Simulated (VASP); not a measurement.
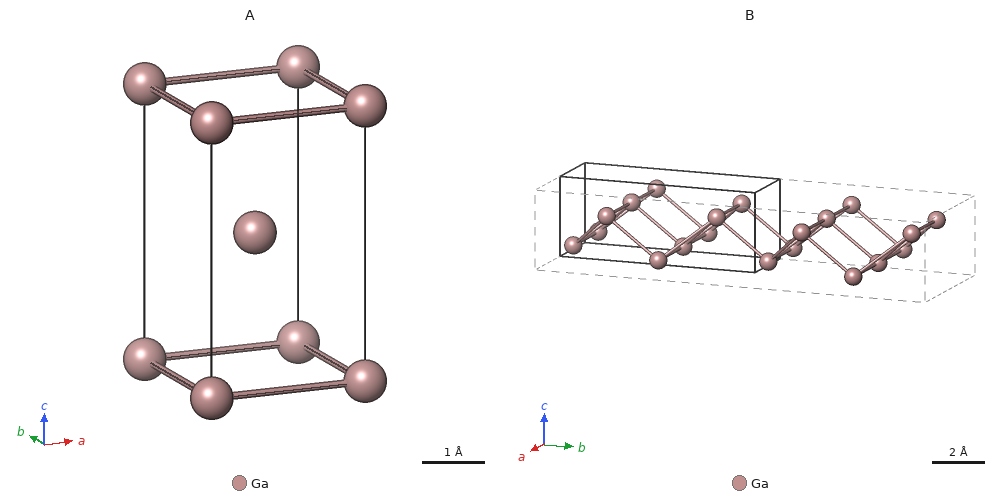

Two structures of Ga, each relaxed (cell and atoms) at zero pressure; conventional cells in solid outline, small ones repeated, each panel with its own scale. Alike in all runs: VASP 6.6.1; functional LDA; VASP's PAW LDA potentials, release 64 (Ga_d); cutoff 600 eV; occupations fermi-dirac, width 0.05 eV; no spin polarisation; no spin-orbit coupling.

Give the type and space group of each panel.

A: 2 atoms a cell on a body-centred tetragonal lattice, I4/mmm; B: 4 atoms a cell on a base-centred orthorhombic lattice, Cmcm.

Which of these is lowest in energy, and how far above it do the others lie?

B, then A (+43 meV/atom), static energies at zero smearing.

Collect the results in a table.

| panel | space group | E − E(lowest) (meV/atom) | volume (Å³/atom) |
| --- | --- | --- | --- |
| B | Cmcm | 0 | 17.3 |
| A | I4/mmm | 43 | 17.2 |

The starts are database entries or structure types tried for this composition, and the most stable form need not be among them. Approximate functionals can misorder forms that lie within a few tens of meV/atom, as they do the rutile and anatase forms of TiO₂.

Of two timed runs behind this (LDA cell relaxation), the shorter took 91 s of wall time and the longer 4.1 min, on one MPI rank of Intel Xeon Platinum 8259CL (Skylake/Cascade Lake) or Intel Xeon Platinum 8488C (Sapphire Rapids). Launch command: `mpirun -np 1 vasp_std > vasp.out`. The hosts were shared with other jobs.
